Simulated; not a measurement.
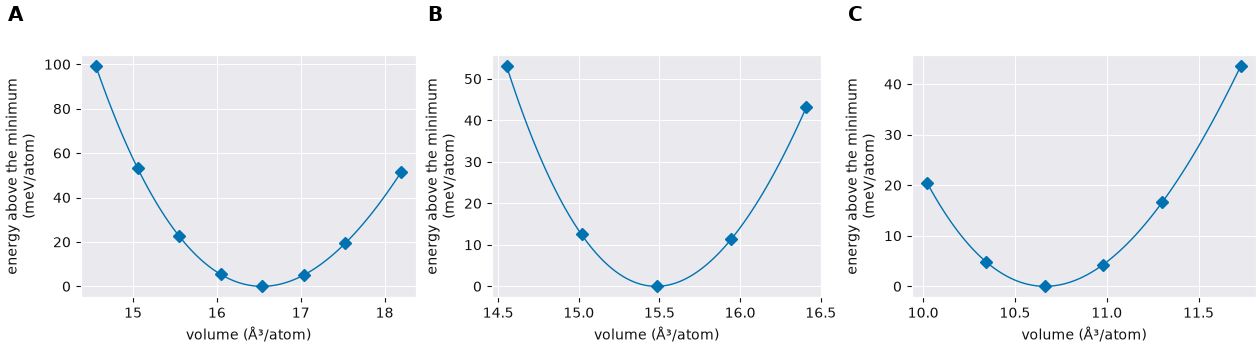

Each panel shows the energy above the minimum against volume for one of these solids: CuO, Cccm (No. 66); TaRu, P4/mmm (No. 123); Ti, Im-3m (No. 229).

Computed with an electronic-structure code: third-order Birch-Murnaghan fit to density functional energies at scaled volumes of the given relaxed cell, shape and atoms relaxed at each volume (as far as symmetry leaves them free); energies count from the fitted minimum; plane waves with PAW datasets, Γ-centred k mesh. Level: PBEsol, no spin polarisation.

Q: Match the panels to the solids.

A: A is Ti (energy above the minimum from 0.0 meV/atom to 99.1 meV/atom, V0 16.54 Å³/atom, B0 113 GPa); B is TaRu (energy above the minimum from 0.0 meV/atom to 53.0 meV/atom, V0 15.48 Å³/atom, B0 274 GPa); C is CuO (energy above the minimum from 0.0 meV/atom to 43.5 meV/atom, V0 10.66 Å³/atom, B0 153 GPa).

For CuO, limits of the calculation: no spin polarisation, a magnetic state may lie lower.

Timing: 19 of the runs behind this took 0.76 s to 7.2 min of wall time each (median 18 s), on one thread of various AMD EPYC, Arm Neoverse and Intel Xeon processors. The hosts were shared, and the program was a development build.
